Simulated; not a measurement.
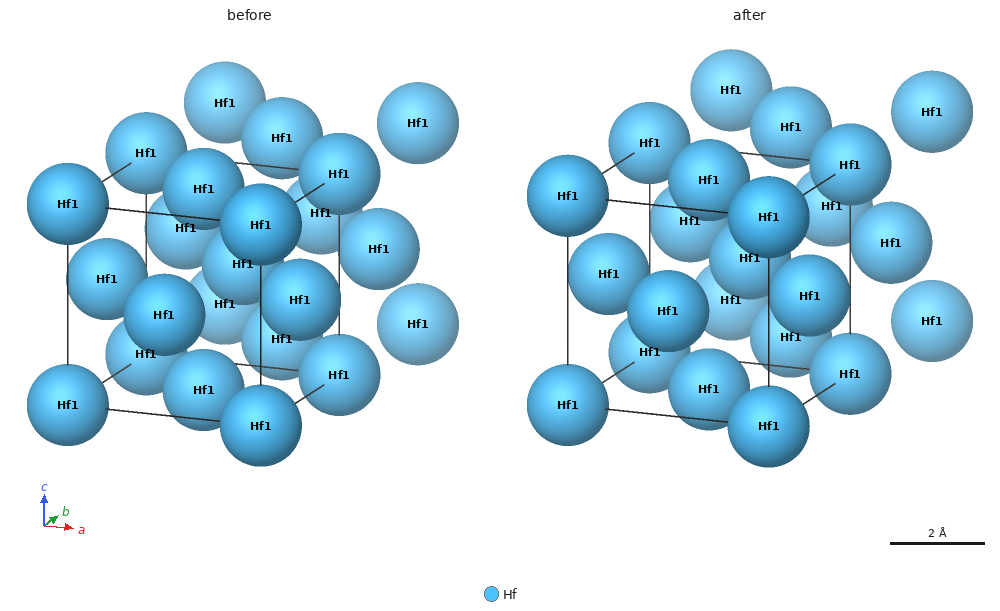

Left: a symmetric starting cell of Hf. Right: the same structure after one change, at the same scale. The picture is a spheres-only view of the conventional cell (4 times the calculation's cell), repeated 1 × 2 × 1 with one cell outlined, seen slightly off an axis. Lengths and directions refer to the drawn axes.

These are results of DFT PBEsol, scalar-relativistic, plane waves, PAW, not measurements. Settings: plane-wave cutoff 420 eV; k-point mesh 16 × 16 × 16; occupations gaussian; smearing width 0.1 eV; no spin polarisation.

What was changed?

All lengths are scaled by +4.0 % (volume +12.6 %), the atoms keeping their fractional coordinates. No relaxation follows. The starting cell wasn't computed here and needn't be at equilibrium, so the pressure needn't be due to the change alone.

What does the change do?

Some distances before and after: Hf–Hf 3.140 → 3.267 Å. The space group stays Fm-3m (No. 225). The pressure is −11.4 GPa (not all of it need come from the change, since the unchanged cell can be under pressure at this level too). All forces vanish by symmetry.

The PBEsol single point behind this took 5.1 s on one thread (processor not recorded). The command was `dft run input.yaml --threads 1 --pin off --max-ram 1331MiB --backend cpu --events-out ev --progress --plain --runs-dir out`. The program was a development build.
